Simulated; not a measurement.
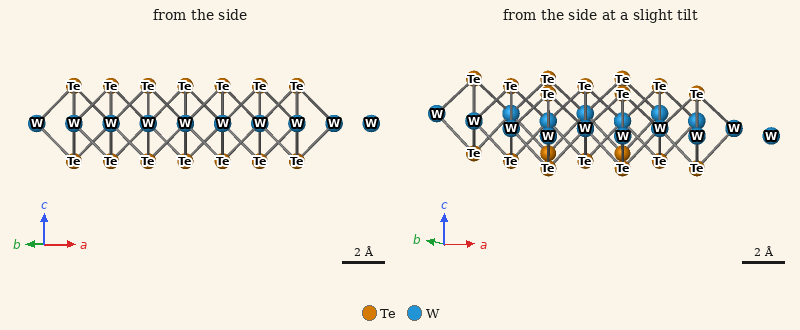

A ball-and-stick picture of a periodic sheet, seen from the side and from the side at a slight tilt. The surface normal points up in side views; the vacuum is left out. 3×3 cells are drawn in the plane, with atoms at the edges repeated.

The cell holds 2 Te, 1 W.

With which atoms do the two faces end?

Answer. The top face ends in Te, the bottom face in Te. The two faces are alike.

What is its extent along the surface normal?

Answer. About 3.6 Å from the lowest to the highest atom.

What is the order of the atomic planes, starting from the top?

Answer. Three planes: Te / W / Te.

How are the atoms bonded?

Answer. The Te atoms are each bonded to three W in a trigonal pyramidal arrangement at about 2.7 Å. W is linked to six Te in a trigonal prismatic arrangement at about 2.7 Å. Not all metal-metal contacts are counted. The bonds build Te2W layers parallel to the surface.

The initial geometry was a structure listed in the Materials Project. The atoms were relaxed in a fixed cell with DFT PBE+D3(BJ), scalar-relativistic, plane waves, PAW.

Time and hardware: the PBE+D3(BJ) relaxation behind this (3 atoms in its input) took 41 s (wall time) on one thread of Intel Xeon Platinum 8375C (Ice Lake). Launch command: `dft run input.yaml --threads 1 --pin off --max-ram 2560MiB --backend cpu --events-out ev --progress --plain --runs-dir out`. The host was shared with other jobs. The program was a development build.
